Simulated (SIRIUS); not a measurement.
**Energy of Te along an even scaling of the cell**

System: Te (P3₁21, 3 atoms in the cell).
Method: Kohn-Sham DFT of a periodic cell, PBEsol, dojo-sr-pbesol-0.4.1-standard, no spin polarisation (SIRIUS 7.12.0).

The 7 runs differ only in the geometry, by an even scaling of the cell at fixed fractional positions. The structure derives from an entry of the Crystallography Open Database.

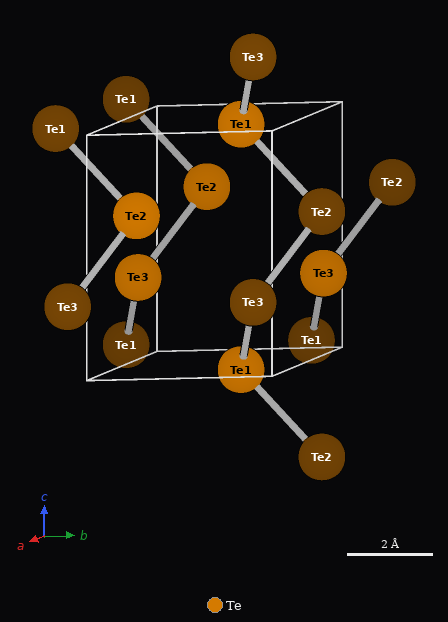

Figure 1. The structure of run 4 (ball-and-stick view of the cell of the calculation, seen slightly off an axis; neighbours outside the cell are drawn fainter; atoms are numbered from 1 in the order of the input). An atom can appear more than once, as a periodic image.

## Input of run 4
```
{
  "control": {
    "processing_unit": "cpu",
    "verbosity": 2,
    "num_bands_to_print": 34,
    "print_forces": true,
    "print_stress": true
  },
  "parameters": {
    "electronic_structure_method": "pseudopotential",
    "xc_functionals": ["XC_GGA_X_PBE_SOL", "XC_GGA_C_PBE_SOL"],
    "gk_cutoff": 9.0,
    "pw_cutoff": 18.0,
    "ngridk": [7, 7, 5],
    "shiftk": [0, 0, 0],
    "smearing": "fermi_dirac",
    "smearing_width": 0.0018374661,
    "num_bands": 34,
    "num_mag_dims": 0,
    "num_dft_iter": 100,
    "energy_tol": 1e-08,
    "density_tol": 1e-06
  },
  "iterative_solver": {
    "type": "davidson",
    "min_tolerance": 1e-10
  },
  "mixer": {
    "type": "anderson",
    "beta": 0.7,
    "max_history": 8
  },
  "settings": {
    "tol_ne": 1e-10,
    "pseudo_grid_cutoff": 6.5
  },
  "unit_cell": {
    "lattice_vectors": [
      [1.0, 0.0, 0.0],
      [-0.5, 0.866025403794, 0.0],
      [0.0, 0.0, 1.330040413112]
    ],
    "lattice_vectors_scale": 8.4168401591,
    "atom_coordinate_units": "lattice",
    "atom_types": ["Te"],
    "atom_files": {
      "Te": "Te.json"
    },
    "atoms": {
      "Te": [
        [0.731, 0.731, 0.0],
        [0.0, 0.269, 0.6666666667],
        [0.269, 0.0, 0.3333333333]
      ]
    }
  }
}
```

Command:
```bash
upf_to_json Te.upf
OMP_NUM_THREADS=4 sirius.scf --input=sirius.json --output=out.json --task=0
```

Lattice vectors (Å) and fractional positions of run 4:
```
   4.454000    0.000000    0.000000
  -2.227000    3.857277    0.000000
   0.000000    0.000000    5.924000
Te  0.731000  0.731000  0.000000
Te -0.000000  0.269000  0.666667
Te  0.269000  0.000000  0.333333
```

Run 3 has the same physical settings and fractional positions; its lattice vectors (Å) are:
```
   4.424106    0.000000    0.000000
  -2.212053    3.831389    0.000000
   0.000000    0.000000    5.884240
```

## Results, with one run withheld

```tsv
run	volume per atom (Å³)	free energy per atom, from the lowest run given (meV)	pressure (GPa)	gap on the mesh (eV)
1	31.890	10.38	2.61	0.56
2	32.568	1.99	1.33	0.57
3	33.247	?	?	?
4	33.925	0.00	−0.82	0.58
5	34.604	5.34	−1.73	0.59
6	35.282	14.29	−2.53	0.59
7	35.961	26.46	−3.25	0.59
```

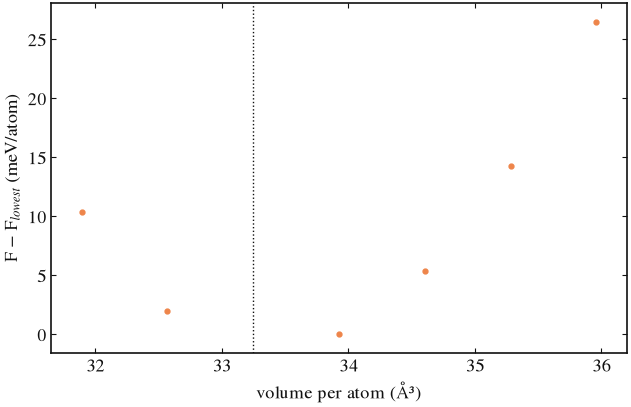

Figure 2. Free energy per atom of the runs given; the dotted line marks run 3.

Estimate the energy of run 3 from the others.

A cubic polynomial in V^(−2/3) (the Birch–Murnaghan form), fitted to the 6 runs given, misses them by under 0.01 meV per atom. With x = V^(−2/3) − 0.09531 Å⁻², it reads F = 0.3161 − 2955.2 x + 1.2847e+06 x² + 4.9803e+06 x³ (meV per atom). At run 3 it gives −1.29 meV per atom, and the run itself gives −1.28. The slope of the fit gives a pressure −dF/dV of 0.21 GPa there, and the run prints 0.19 GPa. The fit has its minimum at 33.383 Å³ per atom, where V d²F/dV² gives 51.7 GPa. Cell shape and fractional positions are held, so this is the stiffness under even scaling; the relaxed bulk modulus wasn't computed and can be far lower in a crystal of layers, chains or molecules like this one. The gap on the mesh goes, without turning, from 0.56 eV in run 1 to 0.59 eV in run 7; run 3 has 0.58 eV. These are gaps of this functional on this mesh, which can miss the band edges; they aren't the measured gap.

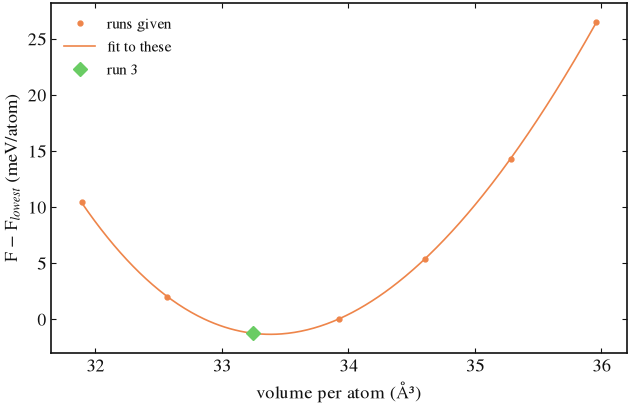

Figure 3. The fit and the withheld run.

## Some lines of the output (run 3)
```
[...]
[find] Efermi                         :       0.34529159
[find] Total energy                   :    -314.03623846 (Ha),    -628.07247693 (Ry)
[find] Free energy (E-TS)             :    -314.03624300 (Ha),    -628.07248599 (Ry)
[find] band gap (eV)                  :       0.57679286
[find] Efermi                         :       0.34529133
[find] Total energy                   :    -314.03623847 (Ha),    -628.07247695 (Ry)
[find] Free energy (E-TS)             :    -314.03624301 (Ha),    -628.07248601 (Ry)
[find] band gap (eV)                  :       0.57679709
[find] Efermi                         :       0.34529100
[find] Free energy (E-TS)             :    -314.03624301 (Ha),    -628.07248602 (Ry)
[find] band gap (eV)                  :       0.57679614
[find] Efermi                         :       0.34529111
[find] Total energy                   :    -314.03623848 (Ha),    -628.07247695 (Ry)
[find] band gap (eV)                  :       0.57679805
```

Time and hardware: 7 timed runs behind this (PBEsol single point; inputs of 3 atoms) took 47 to 64 s of wall time each (median 50 s), on 4 threads of Intel Xeon 6975P-C (Granite Rapids). The hosts were shared with other jobs, which can slow a run.
